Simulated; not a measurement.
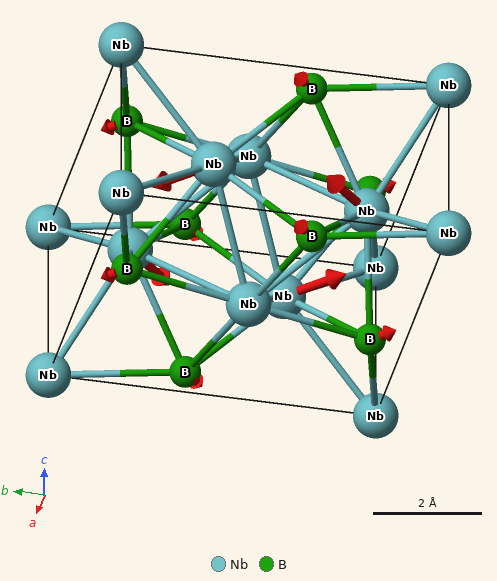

One vibrational mode of a crystal of Nb$_{3}$B$_{2}$ at the zone centre. The red arrows are the displacements of the atoms (eigenvector over the root of the mass), of arbitrary overall length and sign. Style: ball-and-stick. Shown: the cell of the calculation, from a free direction.

Computed with DFT PBE, scalar-relativistic, plane waves, PAW. Set-up: plane-wave cutoff 420 eV; k-point mesh 6 × 6 × 12; occupations fermi dirac; smearing width 0.15 eV; no spin polarisation.

The frequencies depend somewhat on the k-mesh and the smearing.

Give the symmetry, activity and frequency of this mode.

This is the A₁g mode at 194 cm⁻¹, optical level 3 of 20, counted from below, Raman-active by symmetry. The Nb (2a) atoms stay at rest; atoms of one kind move against one another, with no net shift of any sublattice; the kinetic energy is shared as Nb 99 %, B 1 %.

Timing: the PBE phonon run behind this took 20 min of wall time on one thread of Intel Xeon 6975P-C (Granite Rapids), with a peak memory of 2 GiB. The host was shared with other jobs. The program was a development build.
